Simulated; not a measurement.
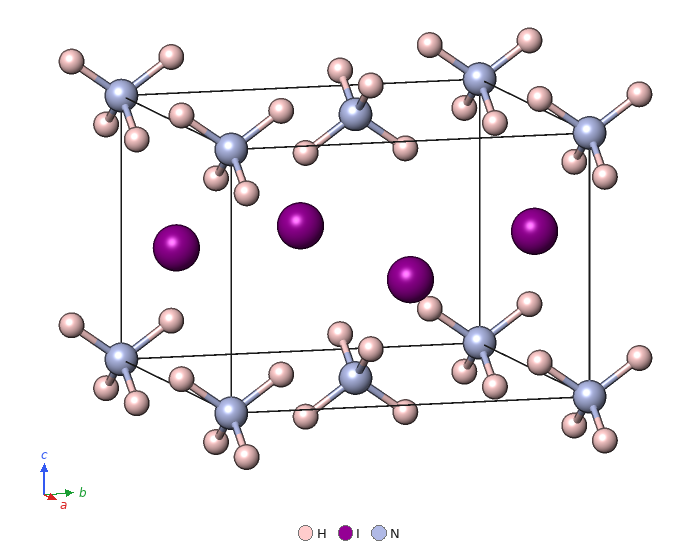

The figure gives a ball-and-stick picture of the atoms, viewed slightly off an axis. The conventional unit cell is drawn as a box. Finite groups of bonded atoms are drawn whole.

H4IN, space group P4/nmm (No. 129), a = 6.066 Å, b = 6.066 Å, c = 4.318 Å, α = 90.00°, β = 90.00°, γ = 90.00°. Starting structure: a structure listed in the Materials Project. Earlier steps of the study may have refined or changed the cell and positions. An electronic-structure calculation with the program was run on it.

This one geometry was computed with an electronic-structure code (DFT, plane waves, PAW) at five levels of theory: PBE with spin-orbit coupling, PBE0, PBE, HSE06 and r2SCAN.

Q: Which level gives the highest pressure at this volume, and what does that say about its equilibrium volume?

A: Highest: PBE with spin-orbit coupling (2.0 GPa) and PBE (2.0 GPa), which points to the largest equilibrium volume. Lowest, with the smallest volume: PBE0 (0.6 GPa), HSE06 (0.7 GPa) and r2SCAN (0.5 GPa). Levels within 0.5 GPa of each other can't be told apart.

Q: How does the band gap change with the level of theory?

A: PBE with spin-orbit coupling: a gap of 3.53 eV, direct; PBE: a gap of 3.67 eV, direct; r2SCAN: a gap of 4.24 eV, direct; HSE06: a gap of 4.71 eV, direct; PBE0: a gap of 5.39 eV, direct.

Q: Collect the results in a table.

A:
| level | cutoff (eV) | k-mesh of the run's cell | gap (eV) | pressure (GPa) |
| --- | --- | --- | --- | --- |
| PBE with spin-orbit coupling | 420 | 4×4×6 | 3.53 | 2.0 |
| PBE0 | 420 | 4×4×4 | 5.39 | 0.6 |
| PBE | 420 | 4×4×6 | 3.67 | 2.0 |
| HSE06 | 420 | 4×4×4 | 4.71 | 0.7 |
| r2SCAN | 500 | 4×4×6 | 4.24 | 0.5 |

Gaps are taken on the k-mesh, the band path or extra points of each run.

Cost: 5 timed runs behind this (inputs of 12 atoms) took 4.7 to 94 s of wall time each (median 28 s), on one NVIDIA H100 GPU, with 2 threads of AMD EPYC 7R13 (Zen 3). Of these: PBE band structure, 21 s; r2SCAN single point, 28 s; HSE06 single point, 86 s; PBE0 single point, 94 s. Each time covers all that its run computed. The hosts were shared, and the program was a development build.
